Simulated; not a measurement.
System: ZnSe, space group P4/nmm, 4 atoms in the cell. Cell and atoms are relaxed at each pressure; at 0 GPa, a = 3.990 Å, c = 5.232 Å (tetragonal axes). Method: LDA, built-in PAW, no spin polarisation, no spin-orbit coupling, 5×5×4 k mesh, 420 eV cutoff, Fermi-Dirac smearing of 0.05 eV.

At 0 GPa the lowest conduction levels at the points plotted lie 1.53 eV (Γ) and 1.90 eV (Z) above the valence top at Γ.

### How does each level move from 0 GPa to 10 GPa?

Γ falls by 0.98 eV and Z falls by 0.20 eV. Straight lines through the points have slopes of −96 at Γ and −19 at Z (meV per GPa). The points bend away from straight lines by up to 0.04 eV, so these are means over the range. The lowest is the one at Γ, over the whole range, so among these points the gap stays direct.

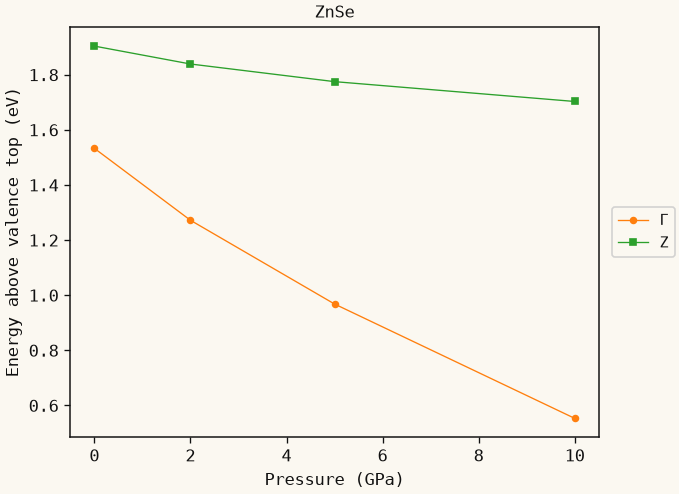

Lowest conduction level at each named k point, counted from the valence-band top at Γ.

```csv
pressure,Γ (eV),Z (eV),volume (Å³/atom)
0 GPa,1.53,1.90,20.82
2 GPa,1.27,1.84,19.53
5 GPa,0.97,1.77,18.39
10 GPa,0.55,1.70,17.16
```

Spin-orbit coupling is left out, which matters for Se. The PAW data sets were made with another functional. LDA, GGA and most meta-GGA functionals understate gaps. The usual form of ZnSe is zincblende. A mesh with an odd division misses points of the zone boundary, where a smaller gap can lie.

Run times: 4 timed runs behind this (LDA cell relaxation; inputs of 4 atoms) took 8.2 to 17 s of wall time each, on 2 threads of AMD EPYC 9R45 (Zen 5) or Arm Neoverse V2. Launch command: `dft run input.yaml --threads 2 --pin off --max-ram 5632MiB --backend cpu --events-out ev --progress --plain --runs-dir out`. The hosts were shared, and the program was a development build.
